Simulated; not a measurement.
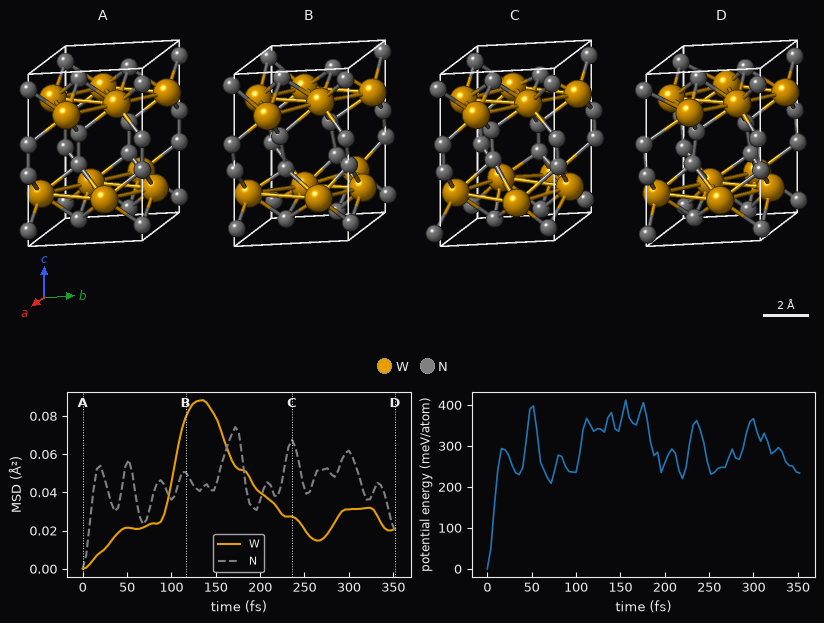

Molecular dynamics of an 18-atom cell of WN₂ (set up in P6_3/mmc), 352 fs long. Frames (A at 0 fs, B at 116 fs, C at 236 fs, D at 352 fs) and the history of the run. A ball-and-stick model of the simulation cell, seen slightly off an axis. Bonds to atoms that aren't drawn are left out.

Level of theory: DFT PBE, scalar-relativistic, plane waves, PAW. Settings: plane-wave cutoff 420 eV; k-point mesh 2 × 2 × 2; Fermi-Dirac smearing 0.224 eV; volume 1.1 times that of the reference cell; Langevin thermostat (NVT); set temperature 2600 K; time step 4 fs; friction 0.02 per fs.

Input
```yaml
crystal:
  lattice:
    - [4.5253475966, -2.612710653, 0.0]
    - [-1.0e-10, 5.2254213061, 0.0]
    - [0.0, 0.0, 8.0119350996]
  atoms:
    - { symbol: W, position: [0.0, 0.3333333333, 0.75] }
    - { symbol: W, position: [0.6666666667, 0.6666666667, 0.75] }
    - { symbol: W, position: [0.3333333333, 1.0, 0.75] }
    - { symbol: W, position: [0.3333333333, 0.3333333333, 0.25] }
    - { symbol: W, position: [0.0, 0.6666666667, 0.25] }
    - { symbol: W, position: [0.6666666667, 1.0, 0.25] }
    - { symbol: "N", position: [0.0, 0.0, 0.9095909] }
    - { symbol: "N", position: [0.6666666667, 0.3333333333, 0.9095909] }
    - { symbol: "N", position: [0.3333333333, 0.6666666667, 0.9095909] }
    - { symbol: "N", position: [0.0, 0.0, 0.0904091] }
    - { symbol: "N", position: [0.6666666667, 0.3333333333, 0.0904091] }
    - { symbol: "N", position: [0.3333333333, 0.6666666667, 0.0904091] }
    - { symbol: "N", position: [0.0, 0.0, 0.4095909] }
    - { symbol: "N", position: [0.6666666667, 0.3333333333, 0.4095909] }
    - { symbol: "N", position: [0.3333333333, 0.6666666667, 0.4095909] }
    - { symbol: "N", position: [0.0, 0.0, 0.5904091] }
    - { symbol: "N", position: [0.6666666667, 0.3333333333, 0.5904091] }
    - { symbol: "N", position: [0.3333333333, 0.6666666667, 0.5904091] }
basis:
  ecutwfc: 420
kpoints:
  mp_grid: { grid: [2, 2, 2], shift: [0.5, 0.5, 0.5] }
hamiltonian:
  xc: pbe
scf:
  occupations: { method: fermi_dirac, width: 0.2241 }
  lower_state_search: "off"
  convergence: { dr2_threshold: 1.0e-07 }
output:
  forces: true
  stress: true
md:
  timestep: 4.0
  n_steps: 88
  ensemble: nvt_langevin
  temperature: 2600.0
  initial_velocities: maxwell_boltzmann
  seed: 58020
  friction: 0.02
```

Run as
```bash
dft run input.yaml --threads 4 --pin off --max-ram 5120MiB --backend cpu --events-out ev --progress --plain --runs-dir out
```

Describe the run.

Answer. Root-mean-square distances from the starting positions over the second half, with the common drift of all atoms taken out: N 0.22 Å, W 0.17 Å. That is small against the typical shortest distance between atoms in the first frame, about 1.4 Å: the atoms vibrate about their sites and the arrangement holds. The mean temperature in the second half is 2233 K (standard deviation 492 K). The potential energy in the second half lies on average 288 meV per atom above the first frame. The mean pressure there is −11.4 GPa. The time step of 4 fs is long for the fastest vibrations here (lightest element nitrogen).

The run took 2.5 min on 4 threads of Arm Neoverse V2, with other jobs on the host, peak memory 0.65 GiB.
